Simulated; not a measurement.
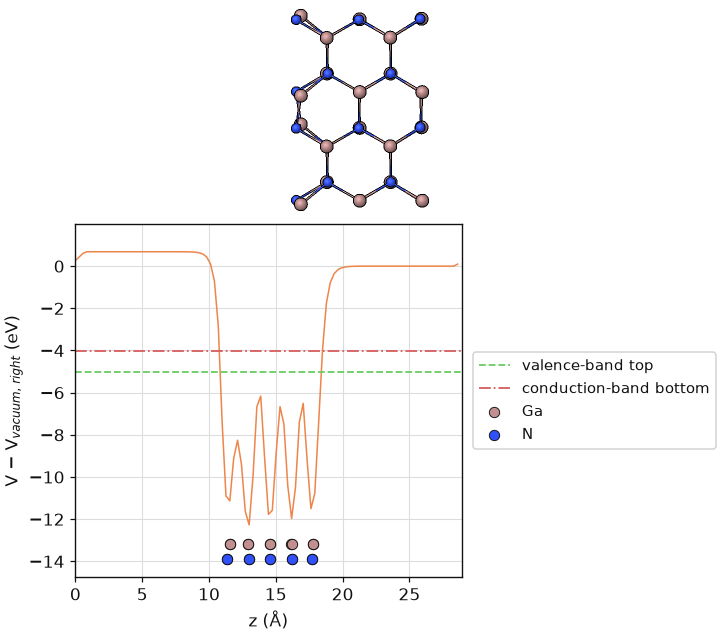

Write a caption with the findings.

Plane-averaged electrostatic potential energy of an electron across the slab; circles at the bottom mark the heights of the atoms. The structure is drawn too. System: GaN (slab), 20 atoms in the cell. Method: DFT PBE, scalar-relativistic, plane waves, PAW, no spin polarisation, 7×6×1 k mesh, 420 eV cutoff.

From the vacuum level at the right face the ionisation potential is 5.02 eV and the electron affinity 4.02 eV; at the left face they are 5.70 and 4.70 eV. The slab's gap, their difference before rounding, is 1.00 eV. The vacuum level is 0.68 eV higher at the left than at the right, so the slab carries a dipole along its normal; the ramp in the vacuum, at or near the edge of the plot, is the dipole correction that keeps each side flat. The outermost atoms are 6.5 Å apart, which leaves 22.4 Å of vacuum in a cell 28.9 Å high.

The atoms aren't at rest in this cell (largest force 2.2 eV/Å), so the relaxed material can differ.

Timing: a run of the PBE single point behind this (20 atoms in its input) needed 43 s (wall time) on 8 threads of Intel Xeon at 2.7 GHz, with a peak memory of 4 GiB. The host was shared, and the program was a development build.
